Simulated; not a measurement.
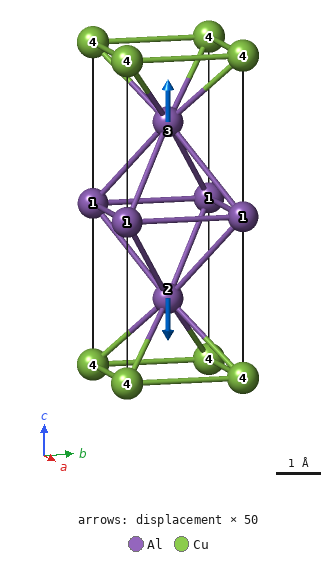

A relaxation of solid Al3Cu (set up in P4/mmm). The starting structure is drawn; blue arrows show the displacements (the part carried along by the change of the cell is left out), 50 times their true length.

Style: ball-and-stick. Shown: the cell of the calculation, slightly off an axis.

Case: relaxed kmesh: [2, 2, 1] Gamma-centred.

Level of theory: DFT r2SCAN, scalar-relativistic, plane waves, PAW. Settings: plane-wave cutoff 500 eV; k-point mesh 2 × 2 × 1; occupations gaussian; smearing width 0.1 eV; no spin polarisation; cell and atoms relaxed; force threshold 0.01 eV/Å; at most 60 steps.

Q: What happened in the run?

A: The largest moves relative to the cell, 0.020 Å, are those of Al2 and Al3. Al2 goes along −c. Cu stays in place. Cell: a = b 2.778 → 3.059 Å (+10.1 %), c 7.513 → 6.251 Å (−16.8 %). Volume +0.9 %. Near-neighbour distances that change, for instance: Al2–Al3 3.398 → 2.787 Å, Al1–Al1 2.778 → 3.059 Å, Cu4–Cu4 2.778 → 3.059 Å, Al1–Al2 2.845 → 2.771 Å. The space group stays P4/mmm (No. 123). The energy falls by 315 meV per atom in 8 accepted moves (9 points after the start). The largest force component goes from 0.56 to 0.00068 eV/Å. Pressure: 3.83 GPa at the start and 0.03 GPa at the end. The SCF was repeated once at an unchanged geometry on a basis and grid sized afresh for the cell, which shifted the energy by 0.3 meV per atom at most.

Limits of the set-up: the k-point mesh may be coarse for a cell with partly filled bands.

The r2SCAN cell relaxation behind this (4 atoms in its input) took 49 s of wall time on one thread of Intel Xeon at 2.5 GHz (Skylake/Cascade Lake), with a peak memory of 0.47 GiB. The command was `dft run input.yaml --threads 1 --pin off --max-ram 2560MiB --backend cpu --events-out ev --progress --plain --runs-dir out`. The host was shared, and the program was a development build.
